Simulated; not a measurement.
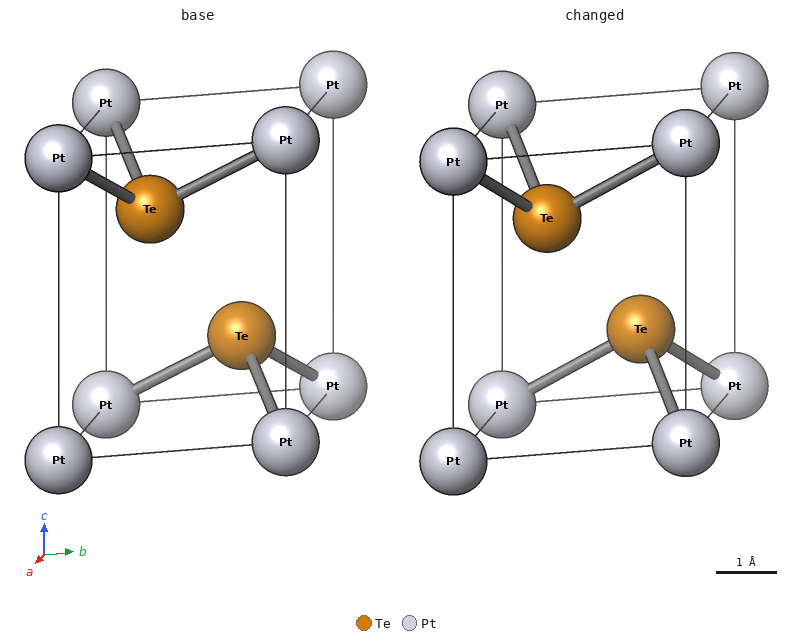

Left: a symmetric starting cell of Te₂Pt. Right: the same structure after one change, at the same scale. A ball-and-stick model of the cell of the calculation, seen slightly off an axis.

Theory: DFT PBE, scalar-relativistic, plane waves, PAW. Settings: plane-wave cutoff 420 eV; k-point mesh 12 × 12 × 8; occupations gaussian; smearing width 0.1 eV; no spin polarisation.

Which change leads from the left to the right?

The cell is strained by −0.6 % along c and +2.4 % across it (volume +4.1 %) and the Te atoms are displaced by 0.12 Å relative to the cell. No relaxation follows. The starting cell wasn't computed here and needn't be at equilibrium, so the pressure needn't be due to the change alone.

How do the computed properties respond?

Among the bonded contacts that change: Pt–Te 2.661 → 2.765 Å. The space group stays P-3m1 (No. 164). The pressure is −1.8 GPa (not all of it need come from the change, since the unchanged cell can be under pressure at this level too). The principal stresses (compression positive) are −1.3 GPa along c and −2.1 GPa across it. The largest forces, 0.69 eV/Å, act on 2 Te atoms of the calculation's cell. The forces point straight back along the displacements (cosine −1.00).

The PBE single point behind this (3 atoms in its input) took 4.3 s on one thread (processor not recorded). The program was a development build.
